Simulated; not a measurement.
## Electronic structure of Ta2N in real space

Input

```
crystal:
  lattice:
    - [5.2965720514, 0.0, 0.0]
    - [-2.6482860257, 4.5869659495, 0.0]
    - [0.0, 0.0, 4.9391825701]
  atoms:
    - { symbol: Ta, position: [0.66636167, 0.66636167, 0.75361826] }
    - { symbol: Ta, position: [0.0, 0.33363833, 0.75361826] }
    - { symbol: Ta, position: [0.33363833, 0.0, 0.75361826] }
    - { symbol: Ta, position: [0.33363833, 0.33363833, 0.24638174] }
    - { symbol: Ta, position: [0.0, 0.66636167, 0.24638174] }
    - { symbol: Ta, position: [0.66636167, 0.0, 0.24638174] }
    - { symbol: "N", position: [0.66666667, 0.33333333, 0.5] }
    - { symbol: "N", position: [0.33333333, 0.66666667, 0.5] }
    - { symbol: "N", position: [0.0, 0.0, 0.0] }
basis:
  ecutwfc: 420
kpoints:
  mp_grid: { grid: [12, 12, 8] }
hamiltonian:
  xc: pbe
scf:
  occupations: { method: gaussian, width: 0.1 }
output:
  forces: true
  stress: true
  eigenvalues: true
  populations: true
  write_density: true
  write_potential: true
  elf: true
  volumetric_format: npy
```

Run with:

```sh
dft run input.yaml --threads 2 --pin off --max-ram 5120MiB --backend cpu --events-out ev --progress --plain --runs-dir out
```

Below, planes, directions and counts refer to the conventional cell (a = 5.30 Å, b = 5.30 Å, c = 4.94 Å, α = 90.00°, β = 90.00°, γ = 120.00°).

Space group P-31m; a cell that goes back to a database of computed crystals (as listed there, or changed since), not necessarily the ambient phase; computed pressure about 3 GPa in this cell; computed without spin polarisation.

Level of theory: DFT PBE, scalar-relativistic, plane waves, PAW.

In a PAW calculation such maps are meaningful between the atoms, not at the nuclei.

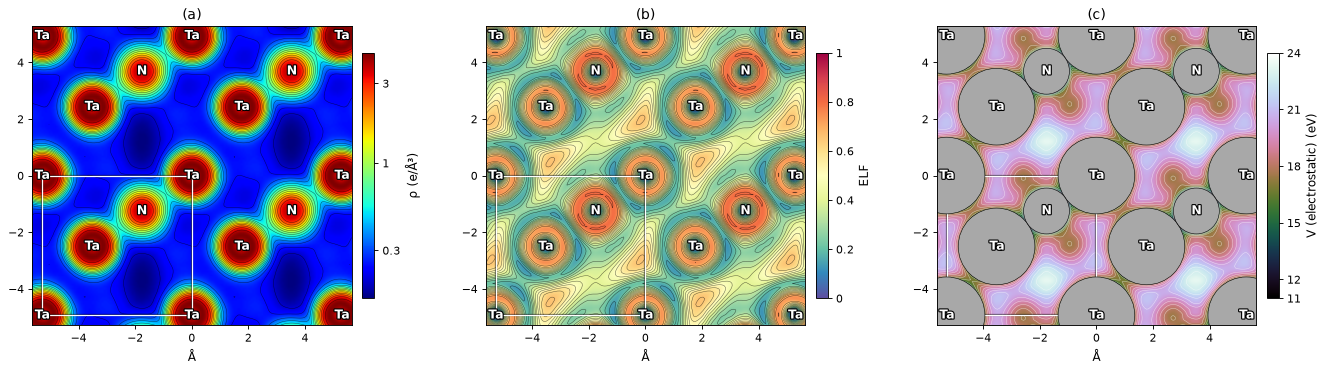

Figure 1. (a) valence electron density; (b) ELF; (c) electrostatic potential (local pseudopotential plus Hartree) felt by an electron on the (010) plane of the conventional cell. Grey discs cover the atomic cores in the potential map.

**What does the map show?**

Atoms in the plane: Ta and N.
Ta–N (2.16 Å): ρ at the midpoint is about 0.6 e/Å³; the ELF peaks at about 0.80 in the valence shell of N, 0.6 Å from its nucleus, and drops to about 0.15 between the two atoms (no localised pair shows between them).
Ta–Ta (3.01 Å): the density is about 0.25 e/Å³ at the midpoint; the ELF is about 0.25 at the midpoint (no shared electron pair shows on this line).
Ta–Ta (3.07 Å): ρ is about 0.25 e/Å³ halfway; the ELF is about 0.30 at the midpoint (no localised pair shows between them).
Between the atoms the lowest density in this plane is 0.15 e/Å³.
The features right at Ta lie inside the PAW spheres, where the map follows smoothed inner orbitals and isn't to be read closely.
Outside the cores the potential energy rises away from the atoms and is highest about 2.1 Å from the nearest atoms; its zero is arbitrary.

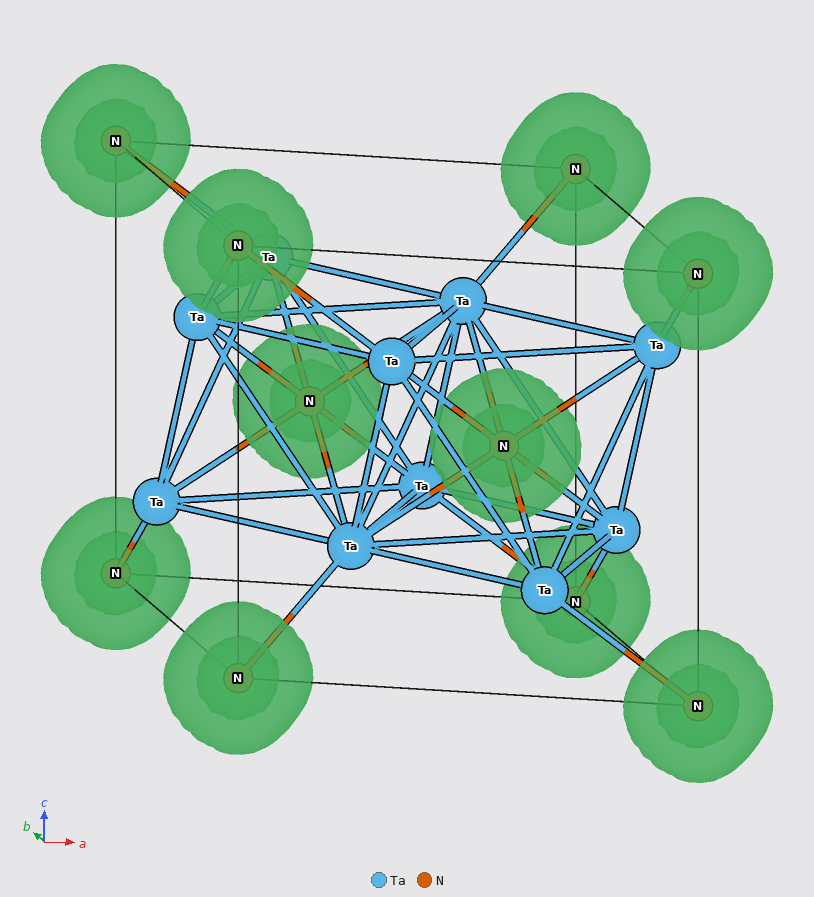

Figure 2. Isosurface of the ELF at 0.7 (green), seen slightly off an axis. Only the valence region is drawn (cores and ρ < 0.01 e/Å³ removed). Sticks mark near contacts.

**Describe the localisation domains.**

The ELF exceeds this value in three regions wrapped around N (the valence shell of each), counted in one cell of 9 atoms. Regions shared between cells count once. Along the contacts the grid gives the following. Ta–N (2.15 Å): the ELF peaks at about 0.80 in the valence shell of N, 0.6 Å from its nucleus, and drops to about 0.20 between the two atoms; no shared electron pair shows on this line. Ta–Ta (3.00 Å): the ELF is about 0.40 at the midpoint.

**Metal or insulator at this level of theory?**

It has no gap at the Fermi level in this calculation; for some compounds with open d or f shells that is a failure of the functional, or of the magnetic order tried, and not a property.

A run of the PBE single point behind this (9 atoms in its input) took 38 s of wall time on 2 threads of Intel Xeon at 2.7 GHz, with a peak memory of 0.83 GiB. The host was shared with other jobs. The program was a development build.
